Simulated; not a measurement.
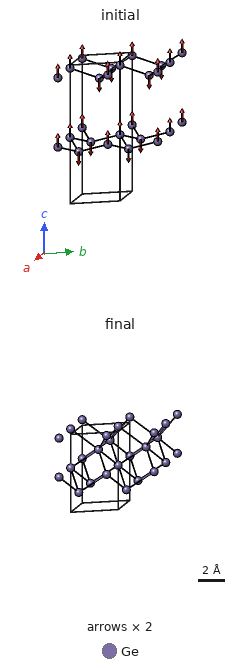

The structure of solid Ge (set up in P6_3mc) before (top) and after (bottom) a relaxation, at one scale. The red arrows give the displacements (the part carried along by the change of the cell is left out), 2 times their true length.

Style: ball-and-stick. Shown: the cell of the calculation, repeated 2 × 2 × 1 with one cell outlined, slightly off an axis.

Method: DFT r2SCAN, scalar-relativistic, plane waves, PAW.

Input
```yaml
crystal:
  lattice:
    - [4.0504045371, 0.0, 0.0]
    - [-2.0252022686, 3.5077532247, 0.0]
    - [0.0, 0.0, 10.993359]
  atoms:
    - { symbol: Ge, position: [0.0, 0.0, 0.977452] }
    - { symbol: Ge, position: [0.0, 0.0, 0.477452] }
    - { symbol: Ge, position: [0.33333333, 0.66666667, 0.914848] }
    - { symbol: Ge, position: [0.66666667, 0.33333333, 0.414848] }
basis:
  ecutwfc: 500
kpoints:
  mp_grid: { grid: [12, 12, 4] }
hamiltonian:
  xc: r2scan
scf:
  occupations: { method: gaussian, width: 0.1 }
output:
  forces: true
  stress: true
  eigenvalues: true
  write_density: true
  write_potential: true
  elf: true
  volumetric_format: npy
relax:
  adjacent_minimum: "off"
  f_tol: 0.005
  max_steps: 80
  cell: { stress_tol: 0.05 }
```

Command:
```bash
dft run input.yaml --threads 2 --pin off --max-ram 5120MiB --backend cpu --events-out ev --progress --plain --runs-dir out
```

### Summarise the run.

After 18 accepted moves (20 points after the start) the energy has fallen by 177 meV per atom. Largest force component: 0.27 eV/Å at the start, 0.0012 eV/Å at the end. The pressure goes from −1.81 to −0.03 GPa. The line search rejected the trial step at point 17 of the run, counted from 0. The SCF was repeated once at an unchanged geometry on a basis and grid sized afresh for the cell, which shifted the energy by 1.5 meV per atom at most. The largest moves relative to the cell, 0.57 Å, are those of Ge1, Ge2, Ge3 and Ge4. Ge2 goes along +c. Cell: a = b 4.050 → 3.858 Å (−4.7 %), c 10.993 → 6.169 Å (−43.9 %). Volume −49.1 %. Near-neighbour distances that change, for instance: Ge1–Ge4 5.347 → 2.716 Å, Ge1–Ge3 2.438 → 2.703 Å. New near contacts form, among them: Ge1–Ge4 (5.35 → 2.72 Å), Ge2–Ge3 (5.35 → 2.72 Å). Among the angles between lasting bonds that change: Ge3–Ge1–Ge3 112.4° → 91.1°. The space group, which depends on the tolerance, stays P6_3mc (No. 186).

A run of the r2SCAN cell relaxation behind this (4 atoms in its input) took 2.7 min of wall time on 2 threads of AMD EPYC 9R45 (Zen 5), with a peak memory of 0.94 GiB. The host was shared with other jobs. The program was a development build.
